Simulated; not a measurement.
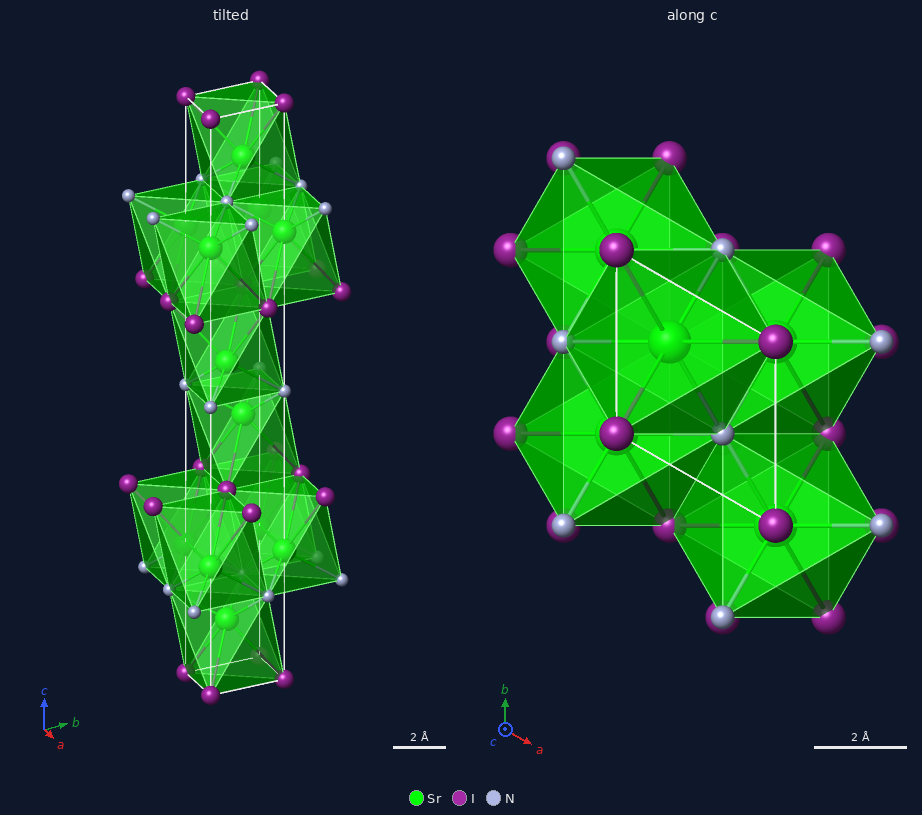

This polyhedral model is shown slightly off an axis and along the c axis. Thin lines show the conventional unit cell, with boundary atoms drawn in all their periodic places. Some neighbours outside the box are added.

Sr2IN, space group R-3m (No. 166), a = 3.994 Å, b = 3.994 Å, c = 23.083 Å, α = 90.00°, β = 90.00°, γ = 120.00°. The cell started as a structure as deposited in the Crystallography Open Database. Earlier steps of the study may have refined or changed the cell and positions. An electronic-structure calculation with the program was run on it.

This one geometry was computed with an electronic-structure code (DFT, plane waves, PAW) at four levels of theory: PBE with spin-orbit coupling, r2SCAN, LDA and PBE.

**Which level gives the highest pressure at this volume, and what does that say about its equilibrium volume?**

Highest: PBE with spin-orbit coupling (1.4 GPa) and PBE (1.4 GPa), which points to the largest equilibrium volume. Lowest, with the smallest volume: LDA (-2.8 GPa). Levels within 0.5 GPa of each other can't be told apart.

**How does the band gap change with the level of theory?**

LDA: a gap of 1.80 eV, indirect; PBE with spin-orbit coupling: a gap of 1.90 eV, direct; PBE: a gap of 1.91 eV, direct; r2SCAN: a gap of 2.23 eV, direct.

**Collect the results in a table.**

| level | cutoff (eV) | k-mesh of the run's cell | gap (eV) | pressure (GPa) |
| --- | --- | --- | --- | --- |
| PBE with spin-orbit coupling | 420 | 8×8×8 | 1.90 | 1.4 |
| r2SCAN | 500 | 8×8×8 | 2.23 | 0.8 |
| LDA | 420 | 8×8×8 | 1.80 | -2.8 |
| PBE | 420 | 8×8×8 | 1.91 | 1.4 |

Gaps are taken on the k-mesh, the band path or extra points of each run.

Timing: 4 timed runs behind this (inputs of 4 atoms) took 12 to 94 s of wall time each, on 2 threads of Arm Neoverse N1. Of these: LDA single point, 12 s; PBE band structure, 15 s; r2SCAN single point, 30 s. Launch command: `dft run input.yaml --threads 2 --pin off --max-ram 2211MiB --backend cpu --events-out ev --progress --plain --runs-dir out`. Each time covers all that its run computed. The hosts were shared with other jobs. The program was a development build.
